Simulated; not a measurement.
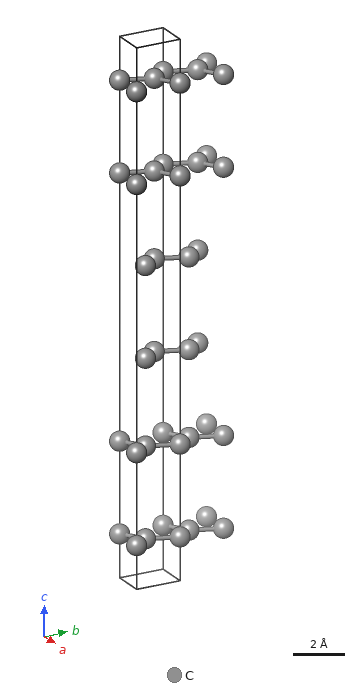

Reference structure: crystalline C (set up in R-3m). A ball-and-stick model of the conventional cell (3 times the calculation's cell), repeated 1 × 2 × 1 with one cell outlined, seen slightly off an axis. Lengths and directions refer to the drawn axes.

All numbers below come from DFT r2SCAN, scalar-relativistic, plane waves, PAW. (plane-wave cutoff 500 eV; k-point mesh 18 × 18 × 18; occupations gaussian; no spin polarisation) Smearing widths differ between the runs.

Now this is done to it. Every carbon atom is replaced by boron, which gives B. Cell and atoms are relaxed again (to zero pressure within 0.1 GPa, forces under 0.01 eV/Å).

> What does the calculation give for the changed structure?

The volume per atom goes from 9.46 to 7.31 Å³. The gap on the k-mesh of 0.19 eV closes: the variant is metallic. The volume changes by −22.7 %, with a = b 2.456 → 2.853 Å (+16.2 %), c 21.736 → 12.441 Å (−42.8 %). The space group stays R-3m (No. 166).

The changed structure in the same view:

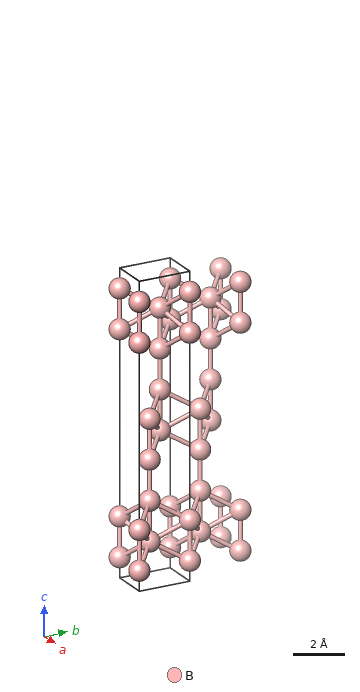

Limits of the set-up: without a dispersion correction the spacing of layers or molecules that only dispersion holds together is unreliable.

Of two of the runs behind this (r2SCAN cell relaxation; inputs of 4 atoms), the shorter took 67 s of wall time and the longer 96 s, on one thread of Arm Neoverse V1 or Arm Neoverse V2. Launch command: `dft run input.yaml --threads 1 --pin off --max-ram 2560MiB --backend cpu --events-out ev --progress --plain --runs-dir out`. The hosts were shared with other jobs. The program was a development build.
